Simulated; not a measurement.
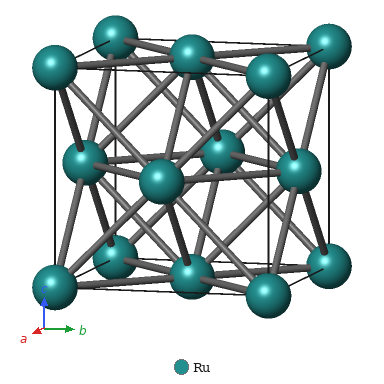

System: Ru, space group Fm-3m (No. 225). The picture shows the conventional cell.

Starting cell:
```xyz
1
Lattice="0.0000 1.9150 1.9150 1.9150 0.0000 1.9150 1.9150 1.9150 0.0000" Properties=species:S:1:pos:R:3 pbc="T T T"
Ru    0.0000    0.0000    0.0000
```

Computed with an electronic-structure code: periodic Kohn-Sham DFT of a crystal at fixed atoms, scaled to the stated factor times the given cell; pressure positive in compression, energy less spherical unpolarised free atoms. Level: PBE.

- method: all-electron LAPW
- relativity: scalar
- k mesh: 16×16×16
- occupations: Fermi–Dirac
- smearing width: 0.05 eV
- basis error target: 0.5 (meV/atom)
- nucleus: Gaussian

V(given) is 14.05 Å³/atom.

What does the calculation give for the energy less free atoms and pressure against V/V(given)? The V/V(given) takes the values 0.950, 0.975, 1.000, 1.025, 1.050.

A third-order Birch–Murnaghan fit gives V0 = 13.83 Å³/atom, B0 = 306 GPa and B′ = 5.0. The energy less free atoms is −9.1131 eV/atom at V/V(given) 0.950 and −9.0799 eV/atom at 1.050; the lowest computed point is at V/V(given) 0.975 (−9.1295 eV/atom), and no other minimum shows. The pressure falls from 12.1 GPa at V/V(given) 0.950 to −16.8 GPa at 1.050, and changes sign near 0.985.

```
V/V(given)  energy less free atoms (eV/atom)  pressure (GPa)
     0.950                           -9.1131            12.1
     0.975                           -9.1295             3.2
     1.000                           -9.1278            -4.5
     1.025                           -9.1105           -11.1
     1.050                           -9.0799           -16.8
```

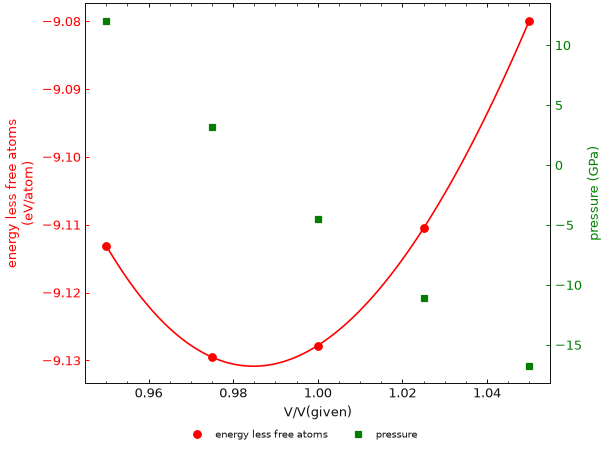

Timing: 5 timed runs behind this took 9.3 to 11 s of wall time each (median 9.5 s), on one thread (processor not recorded). The program was a development build.
